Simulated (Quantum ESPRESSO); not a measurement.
**Density-of-states run of Cr (part 2 of 2)**

The same run, continued: Cr (Im-3m, 1 atom in the cell); Kohn-Sham DFT of a periodic cell, revPBE, DFT+U, PseudoDojo 0.4 SR PBE stringent, spin-polarised (Quantum ESPRESSO 7.5); cutoff 1632.68 eV, 5×5×5 k-mesh, cold smearing of 0.2 eV, collinear spins. The structure derives from a Materials Project entry. The run did not end well.

Geometry of the input (Å; fractional positions):
```
-1.4844  1.4844  1.4844
1.4844  -1.4844  1.4844
1.4844  1.4844  -1.4844
Cr 0.0000  0.0000  0.0000
```

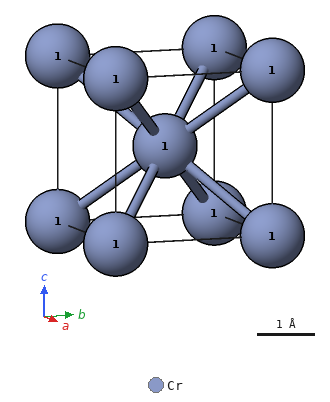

Figure 1. The structure (ball-and-stick view of the cell 2 times as large as that of the calculation, set on its symmetry axes, seen slightly off an axis; atoms are numbered from 1 in the order of the input). An atom can appear more than once, as a periodic image.

## Output, continued
```
     =================== HUBBARD OCCUPATIONS ===================
     ------------------------ ATOM    1 ------------------------
     Tr[ns(  1)] (up, down, total) =   4.52133  0.49991  5.02124
     Atomic magnetic moment for atom   1 =   4.02142
     SPIN  1
     eigenvalues:
       0.869  0.869  0.869  0.957  0.957
     eigenvectors (columns):
      -0.000  0.000  0.000 -0.317 -0.948
      -0.065  0.954  0.293  0.000  0.000
       0.975  0.123 -0.186 -0.000 -0.000
      -0.000  0.000  0.000 -0.948  0.317
       0.213 -0.274  0.938  0.000 -0.000
     occupation matrix ns (before diag.):
       0.957 -0.000  0.000 -0.000 -0.000
      -0.000  0.869  0.000 -0.000  0.000
       0.000  0.000  0.869  0.000 -0.000
      -0.000 -0.000  0.000  0.957 -0.000
      -0.000  0.000 -0.000 -0.000  0.869
     SPIN  2
     eigenvalues:
       0.081  0.081  0.081  0.128  0.128
     eigenvectors (columns):
       0.000  0.000  0.000 -0.986 -0.166
      -0.759  0.132  0.638 -0.000  0.000
       0.101  0.991 -0.085  0.000  0.000
       0.000  0.000  0.000  0.166 -0.986
       0.643  0.000  0.766  0.000  0.000
     occupation matrix ns (before diag.):
       0.128  0.000 -0.000  0.000 -0.000
       0.000  0.081 -0.000 -0.000  0.000
      -0.000 -0.000  0.081 -0.000 -0.000
       0.000 -0.000 -0.000  0.128 -0.000
      -0.000  0.000 -0.000 -0.000  0.081

     Number of occupied Hubbard levels =    5.0212

     WARNING!!! Modifying starting ns matrices according to input values

     =================== HUBBARD OCCUPATIONS ===================
     ------------------------ ATOM    1 ------------------------
     Tr[ns(  1)] (up, down, total) =   1.75900  2.41900  4.17800
     Atomic magnetic moment for atom   1 =  -0.66000
     SPIN  1
     eigenvalues:
       0.034  0.270  0.468  0.468  0.519
     eigenvectors (columns):
       0.000  0.000  0.317 -0.001 -0.948
       0.065  0.954  0.001  0.293  0.000
      -0.975  0.123 -0.000 -0.186 -0.000
       0.000  0.000  0.948 -0.002  0.317
      -0.213 -0.274  0.002  0.938 -0.000
     occupation matrix ns (before diag.):
       0.514 -0.000  0.000 -0.015  0.000
      -0.000  0.286  0.004 -0.000  0.058
       0.000  0.004  0.053  0.000 -0.084
      -0.015 -0.000  0.000  0.473  0.000
       0.000  0.058 -0.084  0.000  0.433
     SPIN  2
     eigenvalues:
       0.073  0.239  0.251  0.868  0.988
     eigenvectors (columns):
      -0.000  0.000  0.986 -0.000 -0.166
       0.759  0.638  0.000 -0.132  0.000
      -0.101 -0.085 -0.000 -0.991  0.000
      -0.000  0.000 -0.166 -0.000 -0.986
      -0.643  0.766 -0.000 -0.000  0.000
     occupation matrix ns (before diag.):
       0.271  0.000  0.000  0.121 -0.000
       0.000  0.154  0.095 -0.000  0.081
       0.000  0.095  0.855 -0.000 -0.011
       0.121 -0.000 -0.000  0.968 -0.000
      -0.000  0.081 -0.011 -0.000  0.170

     Number of occupied Hubbard levels =    4.1780

     Threshold (ethr) on eigenvalues was too large:
     Diagonalizing with lowered threshold

     Davidson diagonalization with overlap
     ethr =  4.54E-04,  avg # of iterations =  1.2

     total energy              =    -181.75818947 Ry
     estimated scf accuracy    <       0.51136734 Ry

     total magnetization       =     4.00 Bohr mag/cell
     absolute magnetization    =     4.00 Bohr mag/cell

     iteration #  2     ecut=   120.00 Ry     beta= 0.30
     Davidson diagonalization with overlap
     ethr =  3.65E-03,  avg # of iterations =  1.0

     total energy              =    -181.86633699 Ry
     estimated scf accuracy    <       0.18554164 Ry

     total magnetization       =     2.30 Bohr mag/cell
     absolute magnetization    =     2.30 Bohr mag/cell

     iteration #  3     ecut=   120.00 Ry     beta= 0.30
     Davidson diagonalization with overlap
     ethr =  1.33E-03,  avg # of iterations =  1.0

     total energy              =    -181.92868845 Ry
     estimated scf accuracy    <       0.06225861 Ry

     total magnetization       =     2.95 Bohr mag/cell
     absolute magnetization    =     2.95 Bohr mag/cell

     iteration #  4     ecut=   120.00 Ry     beta= 0.30
     Davidson diagonalization with overlap
     ethr =  4.45E-04,  avg # of iterations =  1.2

     total energy              =    -181.95816945 Ry
     estimated scf accuracy    <       0.05522745 Ry

     total magnetization       =     3.31 Bohr mag/cell
     absolute magnetization    =     3.31 Bohr mag/cell

     iteration #  5     ecut=   120.00 Ry     beta= 0.30
     Davidson diagonalization with overlap
     ethr =  3.94E-04,  avg # of iterations =  1.0

     total energy              =    -181.97432856 Ry
     estimated scf accuracy    <       0.03459969 Ry

     total magnetization       =     3.66 Bohr mag/cell
     absolute magnetization    =     3.66 Bohr mag/cell

     iteration #  6     ecut=   120.00 Ry     beta= 0.30
     Davidson diagonalization with overlap
     ethr =  2.47E-04,  avg # of iterations =  1.0

     total energy              =    -181.98409563 Ry
     estimated scf accuracy    <       0.02452916 Ry

     total magnetization       =     3.80 Bohr mag/cell
     absolute magnetization    =     3.80 Bohr mag/cell

     iteration #  7     ecut=   120.00 Ry     beta= 0.30
     Davidson diagonalization with overlap
     ethr =  1.75E-04,  avg # of iterations =  1.0

     total energy              =    -181.98726366 Ry
     estimated scf accuracy    <       0.01349814 Ry

     total magnetization       =     3.95 Bohr mag/cell
     absolute magnetization    =     3.95 Bohr mag/cell

     iteration #  8     ecut=   120.00 Ry     beta= 0.30
     Davidson diagonalization with overlap
     ethr =  9.64E-05,  avg # of iterations =  1.0

     total energy              =    -181.98807212 Ry
     estimated scf accuracy    <       0.01182628 Ry

     total magnetization       =     3.98 Bohr mag/cell
     absolute magnetization    =     3.98 Bohr mag/cell

     iteration #  9     ecut=   120.00 Ry     beta= 0.30
     Davidson diagonalization with overlap
     ethr =  8.45E-05,  avg # of iterations =  1.0

     total energy              =    -181.99008031 Ry
     estimated scf accuracy    <       0.01176309 Ry

     total magnetization       =     4.01 Bohr mag/cell
     absolute magnetization    =     4.01 Bohr mag/cell

     iteration # 10     ecut=   120.00 Ry     beta= 0.30
     Davidson diagonalization with overlap
     ethr =  8.40E-05,  avg # of iterations =  1.0

     total energy              =    -181.98838567 Ry
     estimated scf accuracy    <       0.00961985 Ry

     total magnetization       =     4.05 Bohr mag/cell
     absolute magnetization    =     4.05 Bohr mag/cell

[... 100 further cycles ...]
     iteration #111     ecut=   120.00 Ry     beta= 0.30
     Davidson diagonalization with overlap
     ethr =  1.47E-11,  avg # of iterations =  1.4

     total energy              =    -182.00176487 Ry
     estimated scf accuracy    <          7.8E-09 Ry

     total magnetization       =     4.52 Bohr mag/cell
     absolute magnetization    =     4.52 Bohr mag/cell

     iteration #112     ecut=   120.00 Ry     beta= 0.30
     Davidson diagonalization with overlap
     ethr =  1.47E-11,  avg # of iterations =  1.0

     total energy              =    -182.00163964 Ry
     estimated scf accuracy    <          8.1E-09 Ry

     total magnetization       =     4.52 Bohr mag/cell
     absolute magnetization    =     4.52 Bohr mag/cell

     iteration #113     ecut=   120.00 Ry     beta= 0.30
     Davidson diagonalization with overlap
     ethr =  1.47E-11,  avg # of iterations =  5.4

     total energy              =    -182.00148202 Ry
     estimated scf accuracy    <       0.00000019 Ry

     total magnetization       =     4.52 Bohr mag/cell
     absolute magnetization    =     4.52 Bohr mag/cell

     iteration #114     ecut=   120.00 Ry     beta= 0.30
     Davidson diagonalization with overlap
     ethr =  1.47E-11,  avg # of iterations =  5.8

     total energy              =    -182.00176332 Ry
     estimated scf accuracy    <          4.3E-09 Ry

     total magnetization       =     4.52 Bohr mag/cell
     absolute magnetization    =     4.52 Bohr mag/cell

     iteration #115     ecut=   120.00 Ry     beta= 0.30
     Davidson diagonalization with overlap
     ethr =  1.47E-11,  avg # of iterations =  3.0

     total energy              =    -182.00175422 Ry
     estimated scf accuracy    <          2.3E-09 Ry

     total magnetization       =     4.52 Bohr mag/cell
     absolute magnetization    =     4.52 Bohr mag/cell

     iteration #116     ecut=   120.00 Ry     beta= 0.30
     Davidson diagonalization with overlap
     ethr =  1.47E-11,  avg # of iterations =  4.1

     total energy              =    -182.00175727 Ry
     estimated scf accuracy    <          3.5E-09 Ry

     total magnetization       =     4.52 Bohr mag/cell
     absolute magnetization    =     4.52 Bohr mag/cell

     iteration #117     ecut=   120.00 Ry     beta= 0.30
     Davidson diagonalization with overlap
     ethr =  1.47E-11,  avg # of iterations =  3.9

     total energy              =    -182.00176460 Ry
     estimated scf accuracy    <          3.6E-09 Ry

     total magnetization       =     4.52 Bohr mag/cell
     absolute magnetization    =     4.52 Bohr mag/cell

     iteration #118     ecut=   120.00 Ry     beta= 0.30
     Davidson diagonalization with overlap
     ethr =  1.47E-11,  avg # of iterations =  2.8

     total energy              =    -182.00173192 Ry
     estimated scf accuracy    <          3.8E-09 Ry

     total magnetization       =     4.52 Bohr mag/cell
     absolute magnetization    =     4.52 Bohr mag/cell

     iteration #119     ecut=   120.00 Ry     beta= 0.30
     Davidson diagonalization with overlap
     ethr =  1.47E-11,  avg # of iterations =  4.9

     total energy              =    -182.00172052 Ry
     estimated scf accuracy    <          6.9E-09 Ry

     total magnetization       =     4.52 Bohr mag/cell
     absolute magnetization    =     4.52 Bohr mag/cell

     iteration #120     ecut=   120.00 Ry     beta= 0.30
     Davidson diagonalization with overlap
     ethr =  1.47E-11,  avg # of iterations =  4.9

     total energy              =    -182.00165789 Ry
     estimated scf accuracy    <       0.00000011 Ry

     total magnetization       =     4.52 Bohr mag/cell
     absolute magnetization    =     4.52 Bohr mag/cell

     End of self-consistent calculation

     convergence NOT achieved after 120 iterations: stopping

=------------------------------------------------------------------------------=
   JOB DONE.
=------------------------------------------------------------------------------=
```

## Outcome

```json
{"quantity": "outcome", "value": "not converged"}
{"quantity": "space group (tolerance 0.01 Å)", "value": "Im-3m (229)"}
{"quantity": "hardware", "value": "1 thread of INTEL XEON PLATINUM @ 2.30GHz (Emerald Rapids), 24 GiB of memory available, shared host"}
{"quantity": "wall time", "value": "6.1 min"}
{"quantity": "peak memory", "value": "0.13 GiB"}
```

The run did not converge. Its last values aren't those of a finished run. Further notes kept with the run: potentials made for another functional. Points of doubt noted for this run: coarse mesh; potentials made for another functional.
